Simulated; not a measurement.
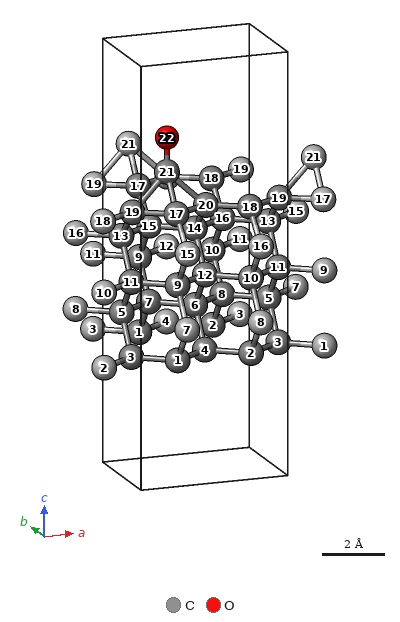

Figure 1. The structure as given in the input (ball-and-stick view of the cell of the calculation, with the vacuum cut short, seen slightly off an axis; neighbours outside the cell are drawn fainter; atoms are numbered from 1 in the order of the input). An atom can appear more than once, as a periodic image. Near neighbours in the periodic cell (some may lie outside the picture): C has 3 C at 1.44 to 1.55 Å; C has 4 C at 1.44 to 1.74 Å; C has 3 C at 1.48 to 1.74 Å and 1 O at 1.15 Å; O has 1 C at 1.15 Å.

Geometry relaxation, with input and output: C$_{21}$O (part 1 of 3)

- system: C$_{21}$O (slab, 22 atoms in the cell)
- method: DFT PBE, scalar-relativistic, plane waves, PAW, PAW set soft_1, no spin polarisation

The structure derives from an entry of the Crystallography Open Database. The input holds or restrains some coordinates. Figures and captions count atoms from 1; the log counts them from 0 in places.

**What the program printed**
```
Engine: dft, aarch64-unknown-linux-gnu
Pseudopotentials: kind: paw
Pseudopotential: C, paw, valence charge 4, recommended cutoff 420 eV (normal), [file]
Pseudopotential: O, paw, valence charge 6, recommended cutoff 420 eV (normal), [file]
Functional definition: PBE
  parameter kappa = 0.804
  parameter beta = 0.06672455060314922
  exchange = pbe_x(kappa = kappa, mu = beta*pi^2/3)
  correlation = pbe_c(beta = beta)
Crystal: 22 atoms, lattice volume = 388.376 Å³
Basis set: ecut = 420 eV, 7573 PW (Γ), exchange–correlation on 72×48×288 points (8 copies of the dense FFT grid, shifted against one another)
Bands: 67, of which v1, the nominal top of the filled ones, is band 45 counted from 1 (44 counted from 0)
Symmetry: 2 space group operations
Space group: Pm (ITA 6), of the structure as read, at distance tolerance 7.3e-5 Å
k-points: 15 of 40 (time reversal used)
Non-local potential: C, projectors of the file, l = 0: 2, l = 1: 2, l = 2: 1
Non-local potential: O, projectors of the file, l = 0: 2, l = 1: 2, l = 2: 1
PAW form: soft (Blöchl's): semilocal exchange-correlation on the pseudo side does not see the compensation charge
PAW one-centre angular grid: C, 110 points (default); XC on 64 Gauss nodes
PAW one-centre angular grid: O, 110 points (default); XC on 64 Gauss nodes
Initial density: superposition of atomic densities (neutral atoms: chi_scale 0, normalization atom)
Initial wavefunctions: pseudopotential atomic-orbital guess
Functional: x = pbe(κ = 0.804, μ = 0.2195149727645171), c = pbe(β = 0.06672455060314922)
SCF iter   1: F=—  HF=-5824.825260 eV  |F-HF|=—  |Δ(HF+E_count)|=         —  Δρ=8.09e-2  dr2=2.33e1  ethr=3.10e-3  p=0.000 e·Å  D=3.25e-7 V/Å  ΔV_dip=-0.00 eV  dr2_dipole=1.73e0  V_vac-E_F(+/−)=8.37/8.37 eV  ⟨swp⟩=7.6  Hψ=6177  notcnv=0  defer=127
efield: sawtooth ramp at fractional position 0.8332 (placed from the atoms, in the widest stretch of the axis that holds none; the zero of the levels goes with the place), width 0.0400; the density the first Hamiltonian is built on has a dipole p = 0.000 e·Å; the dipole correction subtracts the counter field D = 3.25e-7 V/Å, which shifts the + side's vacuum level by -0.00 eV against the − side's; the planar-averaged density in the ramp window peaks in size at 5.8e-7 e/Å³
preconditioner: auto → LDOS  [metal: Δε(μ)=0.023 eV  Ē_g=15.939 eV  σ=0.050 eV  W_gap=0.25  n_scr=54 (ndim 8)  ℏωp=17.9 eV  f_vac=0.570  D(μ)=9.53/eV (n_scr^D=50)  β→1.0]
SCF iter   2: F=—  HF=-5818.547022 eV  |F-HF|=—  |Δ(HF+E_count)|=    6.28e0  Δρ=3.23e-2  dr2=4.32e0  ethr=3.10e-3  p=0.072 e·Å  D=3.35e-2 V/Å  ΔV_dip=-0.72 eV  dr2_dipole=2.51e-1  V_vac-E_F(+/−)=6.08/6.81 eV  ⟨swp⟩=4.5  Hψ=2709  notcnv=0  defer=256
SCF iter   3: F=—  HF=-5817.951330 eV  |F-HF|=—  |Δ(HF+E_count)|=   5.96e-1  Δρ=8.50e-3  dr2=4.02e-1  ethr=3.10e-3  p=-0.036 e·Å  D=-1.66e-2 V/Å  ΔV_dip=0.36 eV  dr2_dipole=5.71e-2  V_vac-E_F(+/−)=7.02/6.66 eV  ⟨swp⟩=3.2  Hψ=1855  notcnv=0  defer=249
SCF iter   4: F=—  HF=-5817.882722 eV  |F-HF|=—  |Δ(HF+E_count)|=   6.86e-2  Δρ=2.29e-3  dr2=4.38e-2  ethr=4.47e-4  p=-0.065 e·Å  D=-3.05e-2 V/Å  ΔV_dip=0.66 eV  dr2_dipole=2.91e-4  V_vac-E_F(+/−)=6.99/6.34 eV  ⟨swp⟩=3.0  Hψ=1712  notcnv=0  defer=251
SCF iter   5: F=—  HF=-5817.877623 eV  |F-HF|=—  |Δ(HF+E_count)|=   5.10e-3  Δρ=1.12e-3  dr2=1.04e-2  ethr=4.86e-5  p=-0.077 e·Å  D=-3.57e-2 V/Å  ΔV_dip=0.77 eV  dr2_dipole=5.64e-4  V_vac-E_F(+/−)=6.91/6.14 eV  ⟨swp⟩=2.1  Hψ=1484  notcnv=0  defer=251
SCF iter   6: F=—  HF=-5817.876954 eV  |F-HF|=—  |Δ(HF+E_count)|=   6.69e-4  Δρ=5.21e-4  dr2=1.62e-3  ethr=1.15e-5  p=-0.085 e·Å  D=-3.95e-2 V/Å  ΔV_dip=0.85 eV  dr2_dipole=8.68e-5  V_vac-E_F(+/−)=6.90/6.05 eV  ⟨swp⟩=2.0  Hψ=1461  notcnv=0  defer=251
SCF iter   7: F=—  HF=-5817.876771 eV  |F-HF|=—  |Δ(HF+E_count)|=   1.83e-4  Δρ=1.73e-4  dr2=1.40e-4  ethr=1.81e-6  p=-0.088 e·Å  D=-4.10e-2 V/Å  ΔV_dip=0.88 eV  dr2_dipole=5.14e-9  V_vac-E_F(+/−)=6.90/6.01 eV  ⟨swp⟩=2.0  Hψ=1439  notcnv=0  defer=251
SCF iter   8: F=—  HF=-5817.876776 eV  |F-HF|=—  |Δ(HF+E_count)|=   4.52e-6  Δρ=7.02e-5  dr2=2.50e-5  ethr=1.55e-7  p=-0.089 e·Å  D=-4.13e-2 V/Å  ΔV_dip=0.89 eV  dr2_dipole=7.54e-7  V_vac-E_F(+/−)=6.89/6.00 eV  ⟨swp⟩=2.1  Hψ=1445  notcnv=0  defer=251
SCF iter   9: F=-5817.876783 eV  HF=-5817.876786 eV  |F-HF|=2.39e-6  |Δ(HF+E_count)|=   1.01e-5  Δρ=2.77e-5  dr2=4.48e-6  ethr=1.74e-8  p=-0.089 e·Å  D=-4.15e-2 V/Å  ΔV_dip=0.89 eV  dr2_dipole=7.63e-7  V_vac-E_F(+/−)=6.89/6.00 eV  ⟨swp⟩=38.3  Hψ=15322  notcnv=0
SCF 1 converged in 9 iterations: F = -5817.876783 eV  dr2 = 4.48e-6
  Residual-converged pass: ⟨swp⟩=1.1  Hψ=1066  notcnv=0  max |occ|·‖R‖ = 7.0e-9 eV (tolerance 1.0e-8 eV)  dr2=4.48e-6  dr2_onsite=1.03e-7  max |Δocc| = 5.2e-10
  greatest PAW one-centre occupation: 0.887 electrons in one spin orbital (limit 2), on the O atom at site 21 (counted from 0), in its partial waves of l = 0
relax step   1: F+E_penalty+E_count = -5817.87678326 eV  Δ(F+E_penalty+E_count) = +0.000e0 eV  max|allowed force component| = 4.960e0 eV/Å  Δτ_max = 0.0000 Å  (9 SCF iters, dr2 threshold 1.56e-5 eV, accepted)
Initial density: handed on by an earlier stage of this run
Initial wavefunctions: those handed on with the density
iter 1 solved again at ethr=4.58e-4 eV; its pass at ethr=3.10e-3 eV (dr2=4.12e-1 eV) is discarded
SCF iter   1: F=—  HF=-5818.200152 eV  |F-HF|=—  |Δ(HF+E_count)|=         —  Δρ=8.08e-3  dr2=4.15e-1  ethr=4.58e-4  p=-0.089 e·Å  D=-4.15e-2 V/Å  ΔV_dip=0.89 eV  dr2_dipole=1.11e-1  V_vac-E_F(+/−)=6.86/5.97 eV  ⟨swp⟩=2.0  Hψ=3968  notcnv=0  defer=223
efield: sawtooth ramp at fractional position 0.8332 (handed on by an earlier solve), width 0.0400; the density the first Hamiltonian is built on has a dipole p = -0.089 e·Å; the dipole correction subtracts the counter field D = -4.15e-2 V/Å, which shifts the + side's vacuum level by +0.89 eV against the − side's; the planar-averaged density in the ramp window peaks in size at 6.5e-7 e/Å³
preconditioner: auto → LDOS  [insulator: Δε(μ)=0.076 eV  Ē_g=15.279 eV  σ=0.050 eV  W_gap=0.64  n_scr=54 (ndim 8)  ℏωp=17.9 eV  f_vac=0.579  D(μ)=4.35/eV (n_scr^D=18)  ε∞_Penn≈2.4  β→1.0]
SCF iter   2: F=—  HF=-5818.180783 eV  |F-HF|=—  |Δ(HF+E_count)|=   1.94e-2  Δρ=4.27e-3  dr2=2.92e-1  ethr=4.58e-4  p=-0.109 e·Å  D=-5.09e-2 V/Å  ΔV_dip=1.10 eV  dr2_dipole=8.48e-2  V_vac-E_F(+/−)=7.13/6.03 eV  ⟨swp⟩=3.3  Hψ=1563  notcnv=0  defer=223
SCF iter   3: F=—  HF=-5818.158536 eV  |F-HF|=—  |Δ(HF+E_count)|=   2.22e-2  Δρ=7.39e-4  dr2=3.01e-3  ethr=3.25e-4  p=-0.103 e·Å  D=-4.82e-2 V/Å  ΔV_dip=1.04 eV  dr2_dipole=1.20e-3  V_vac-E_F(+/−)=7.03/6.00 eV  ⟨swp⟩=2.3  Hψ=1232  notcnv=0  defer=232
SCF iter   4: F=—  HF=-5818.159262 eV  |F-HF|=—  |Δ(HF+E_count)|=   7.25e-4  Δρ=2.73e-4  dr2=3.09e-4  ethr=3.35e-6  p=-0.101 e·Å  D=-4.73e-2 V/Å  ΔV_dip=1.02 eV  dr2_dipole=5.64e-5  V_vac-E_F(+/−)=7.02/6.00 eV  ⟨swp⟩=2.1  Hψ=1645  notcnv=0  defer=246
SCF iter   5: F=—  HF=-5818.159310 eV  |F-HF|=—  |Δ(HF+E_count)|=   4.85e-5  Δρ=1.08e-4  dr2=6.57e-5  ethr=1.11e-7  p=-0.101 e·Å  D=-4.72e-2 V/Å  ΔV_dip=1.02 eV  dr2_dipole=4.82e-6  V_vac-E_F(+/−)=7.02/6.00 eV  ⟨swp⟩=27.5  Hψ=13202  notcnv=0
SCF iter   6: F=-5818.159332 eV  HF=-5818.159335 eV  |F-HF|=2.97e-6  |Δ(HF+E_count)|=   2.45e-5  Δρ=5.68e-5  dr2=1.55e-5  ethr=7.30e-8  p=-0.101 e·Å  D=-4.72e-2 V/Å  ΔV_dip=1.02 eV  dr2_dipole=6.70e-8  V_vac-E_F(+/−)=7.02/6.00 eV  ⟨swp⟩=23.7  Hψ=12185  notcnv=0
SCF 2 converged in 6 iterations: F = -5818.159332 eV  dr2 = 1.55e-5
  greatest PAW one-centre occupation: 0.884 electrons in one spin orbital (limit 2), on the O atom at site 21 (counted from 0), in its partial waves of l = 0
relax step   2: F+E_penalty+E_count = -5818.15933158 eV  Δ(F+E_penalty+E_count) = -2.825e-1 eV  max|allowed force component| = 1.588e0 eV/Å  Δτ_max = 0.1007 Å  (6 SCF iters, dr2 threshold 1.00e-4 eV, accepted)
iter 1 solved again at ethr=4.94e-4 eV; its pass at ethr=3.10e-3 eV (dr2=4.44e-1 eV) is discarded
SCF iter   1: F=—  HF=-5818.305919 eV  |F-HF|=—  |Δ(HF+E_count)|=         —  Δρ=7.78e-3  dr2=4.38e-1  ethr=4.94e-4  p=-0.101 e·Å  D=-4.72e-2 V/Å  ΔV_dip=1.02 eV  dr2_dipole=1.56e-1  V_vac-E_F(+/−)=6.99/5.97 eV  ⟨swp⟩=2.0  Hψ=3949  notcnv=0  defer=221
efield: sawtooth ramp at fractional position 0.8332 (handed on by an earlier solve), width 0.0400; the density the first Hamiltonian is built on has a dipole p = -0.101 e·Å; the dipole correction subtracts the counter field D = -4.72e-2 V/Å, which shifts the + side's vacuum level by +1.02 eV against the − side's; the planar-averaged density in the ramp window peaks in size at 5.5e-7 e/Å³
preconditioner: auto → LDOS  [insulator: Δε(μ)=0.067 eV  Ē_g=15.225 eV  σ=0.050 eV  W_gap=0.59  n_scr=54 (ndim 8)  ℏωp=17.9 eV  f_vac=0.576  D(μ)=4.16/eV (n_scr^D=18)  ε∞_Penn≈2.4  β→1.0]
SCF iter   2: F=—  HF=-5818.296037 eV  |F-HF|=—  |Δ(HF+E_count)|=   9.88e-3  Δρ=4.58e-3  dr2=4.73e-1  ethr=4.87e-4  p=-0.083 e·Å  D=-3.88e-2 V/Å  ΔV_dip=0.84 eV  dr2_dipole=1.67e-1  V_vac-E_F(+/−)=6.88/6.05 eV  ⟨swp⟩=3.5  Hψ=1561  notcnv=0  defer=221
SCF iter   3: F=—  HF=-5818.271127 eV  |F-HF|=—  |Δ(HF+E_count)|=   2.49e-2  Δρ=1.22e-3  dr2=2.01e-2  ethr=4.87e-4  p=-0.092 e·Å  D=-4.28e-2 V/Å  ΔV_dip=0.92 eV  dr2_dipole=9.42e-3  V_vac-E_F(+/−)=6.92/6.00 eV  ⟨swp⟩=2.4  Hψ=1254  notcnv=0  defer=233
SCF iter   4: F=—  HF=-5818.271193 eV  |F-HF|=—  |Δ(HF+E_count)|=   6.60e-5  Δρ=4.27e-4  dr2=1.29e-3  ethr=2.24e-5  p=-0.087 e·Å  D=-4.07e-2 V/Å  ΔV_dip=0.88 eV  dr2_dipole=3.41e-4  V_vac-E_F(+/−)=6.88/6.00 eV  ⟨swp⟩=1.9  Hψ=1053  notcnv=0  defer=245
SCF iter   5: F=—  HF=-5818.271130 eV  |F-HF|=—  |Δ(HF+E_count)|=   6.33e-5  Δρ=1.36e-4  dr2=9.10e-5  ethr=1.11e-7  p=-0.087 e·Å  D=-4.04e-2 V/Å  ΔV_dip=0.87 eV  dr2_dipole=8.35e-7  V_vac-E_F(+/−)=6.88/6.01 eV  ⟨swp⟩=28.7  Hψ=13897  notcnv=0
SCF iter   6: F=-5818.271161 eV  HF=-5818.271169 eV  |F-HF|=7.41e-6  |Δ(HF+E_count)|=   3.92e-5  Δρ=4.60e-5  dr2=1.95e-5  ethr=1.01e-7  p=-0.086 e·Å  D=-4.02e-2 V/Å  ΔV_dip=0.87 eV  dr2_dipole=2.38e-6  V_vac-E_F(+/−)=6.87/6.01 eV  ⟨swp⟩=25.2  Hψ=12598  notcnv=0
SCF 3 converged in 6 iterations: F = -5818.271161 eV  dr2 = 1.95e-5
relax step   3: F+E_penalty+E_count = -5818.27116145 eV  Δ(F+E_penalty+E_count) = -1.118e-1 eV  max|allowed force component| = 1.337e0 eV/Å  Δτ_max = 0.0853 Å  (6 SCF iters, dr2 threshold 1.00e-4 eV, accepted)
SCF iter   1: F=—  HF=-5818.325374 eV  |F-HF|=—  |Δ(HF+E_count)|=         —  Δρ=5.91e-3  dr2=2.04e-1  ethr=3.06e-3  p=-0.086 e·Å  D=-4.02e-2 V/Å  ΔV_dip=0.87 eV  dr2_dipole=7.65e-2  V_vac-E_F(+/−)=6.86/5.99 eV  ⟨swp⟩=4.0  Hψ=2397  notcnv=0  defer=160
efield: sawtooth ramp at fractional position 0.8332 (handed on by an earlier solve), width 0.0400; the density the first Hamiltonian is built on has a dipole p = -0.086 e·Å; the dipole correction subtracts the counter field D = -4.02e-2 V/Å, which shifts the + side's vacuum level by +0.87 eV against the − side's; the planar-averaged density in the ramp window peaks in size at 6.9e-7 e/Å³
preconditioner: auto → LDOS  [metal: Δε(μ)=0.024 eV  Ē_g=15.182 eV  σ=0.050 eV  W_gap=0.26  n_scr=54 (ndim 8)  ℏωp=17.9 eV  f_vac=0.574  D(μ)=5.31/eV (n_scr^D=24)  β→1.0]
SCF iter   2: F=—  HF=-5818.308645 eV  |F-HF|=—  |Δ(HF+E_count)|=   1.67e-2  Δρ=2.20e-3  dr2=2.66e-2  ethr=2.26e-4  p=-0.064 e·Å  D=-2.99e-2 V/Å  ΔV_dip=0.64 eV  dr2_dipole=1.27e-3  V_vac-E_F(+/−)=6.66/6.02 eV  ⟨swp⟩=3.1  Hψ=1970  notcnv=0  defer=242
SCF iter   3: F=—  HF=-5818.305553 eV  |F-HF|=—  |Δ(HF+E_count)|=   3.09e-3  Δρ=9.14e-4  dr2=3.83e-3  ethr=2.96e-5  p=-0.065 e·Å  D=-3.02e-2 V/Å  ΔV_dip=0.65 eV  dr2_dipole=1.00e-4  V_vac-E_F(+/−)=6.66/6.01 eV  ⟨swp⟩=2.3  Hψ=1514  notcnv=0  defer=242
SCF iter   4: F=—  HF=-5818.304856 eV  |F-HF|=—  |Δ(HF+E_count)|=   6.97e-4  Δρ=1.35e-4  dr2=7.33e-5  ethr=4.26e-6  p=-0.064 e·Å  D=-2.98e-2 V/Å  ΔV_dip=0.64 eV  dr2_dipole=1.10e-12  V_vac-E_F(+/−)=6.66/6.02 eV  ⟨swp⟩=2.0  Hψ=1555  notcnv=0  defer=238
SCF iter   5: F=-5818.304898 eV  HF=-5818.304895 eV  |F-HF|=2.31e-6  |Δ(HF+E_count)|=   3.96e-5  Δρ=4.82e-5  dr2=1.14e-5  ethr=8.14e-8  p=-0.064 e·Å  D=-2.97e-2 V/Å  ΔV_dip=0.64 eV  dr2_dipole=1.44e-6  V_vac-E_F(+/−)=6.66/6.02 eV  ⟨swp⟩=29.7  Hψ=14148  notcnv=0
SCF 4 converged in 5 iterations: F = -5818.304898 eV  dr2 = 1.14e-5
  greatest PAW one-centre occupation: 0.885 electrons in one spin orbital (limit 2), on the O atom at site 21 (counted from 0), in its partial waves of l = 0
relax step   4: F+E_penalty+E_count = -5818.30489774 eV  Δ(F+E_penalty+E_count) = -3.374e-2 eV  max|allowed force component| = 5.479e-2 eV/Å  Δτ_max = 0.0724 Å  (5 SCF iters, dr2 threshold 1.00e-4 eV, accepted)
iter 1 solved again at ethr=1.25e-8 eV; its pass at ethr=3.10e-3 eV (dr2=1.13e-5 eV) is discarded
```

Timing: the PBE relaxation behind this (22 atoms in its input) took 5.2 min (wall time) on 2 threads of Arm Neoverse N1, with a peak memory of 0.79 GiB. The command was `dft run input.yaml --threads 2 --pin off --max-ram 6144MiB --backend cpu --events-out ev --progress --plain --runs-dir out`. The host was shared with other jobs. The program was a development build.
